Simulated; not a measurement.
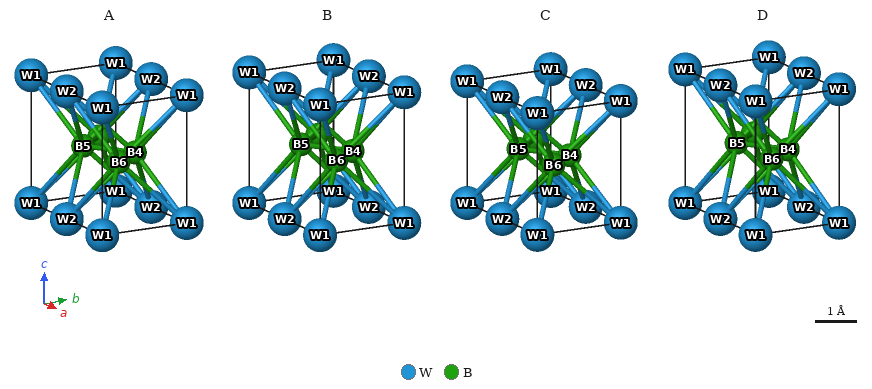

4 geometries from one relaxation of a crystal of B2W (set up in P6/mmm), in shuffled order. The picture is a ball-and-stick view of the cell of the calculation, seen slightly off an axis.

The start goes back to a measured structure.

Computed with an electronic-structure code, DFT, PAW plane waves, PBE. (plane-wave cutoff 420 eV; k-point mesh 4 × 8 × 6; occupations fermi dirac; smearing width 0.1 eV; no spin polarisation; cell and atoms relaxed; force threshold 0.03 eV/Å; at most 40 steps)

**Order the frames from highest to lowest energy.**

C, A, B, D. They are steps 0, 1, 2, 9, at +0.844 eV per cell of the calculation, +0.126 eV per cell of the calculation, +39.6 meV per cell of the calculation relative to the last. After 7 accepted moves (9 points after the start) the energy has fallen by 0.844 eV per cell of the calculation. With the target pressure of 5 GPa, the enthalpy E + pV changes by −0.693 eV per cell of the calculation. Largest force component: 0.0012 eV/Å at the start, under 0.0001 eV/Å at the end. The pressure goes from 44.19 to 5.00 GPa. At 2 points the geometry stayed and the basis and grid were re-selected for the new cell (energy shift of 12.8 meV per cell of the calculation at most each time). No atom moves by more than 0.005 Å relative to the cell. The drawn cell changes as follows: a 6.012 → 6.025 Å (+0.2 %), b 3.006 → 3.012 Å (+0.2 %), c 3.036 → 3.331 Å (+9.7 %); the volume changes by +10.2 %. Near-neighbour distances that change, for instance: W–W 3.036 → 3.331 Å, B–W 2.306 → 2.408 Å, W–W 3.006 → 3.012 Å. The space group stays P6/mmm (No. 191).

The run behind this (6 atoms in its input) took 51 s of wall time on 2 threads of Arm Neoverse V1, with a peak memory of 0.38 GiB. Command: `dft run input.yaml --threads 2 --pin off --max-ram 2560MiB --backend cpu --events-out ev --progress --plain --runs-dir out`. The host was shared with other jobs. The program was a development build.
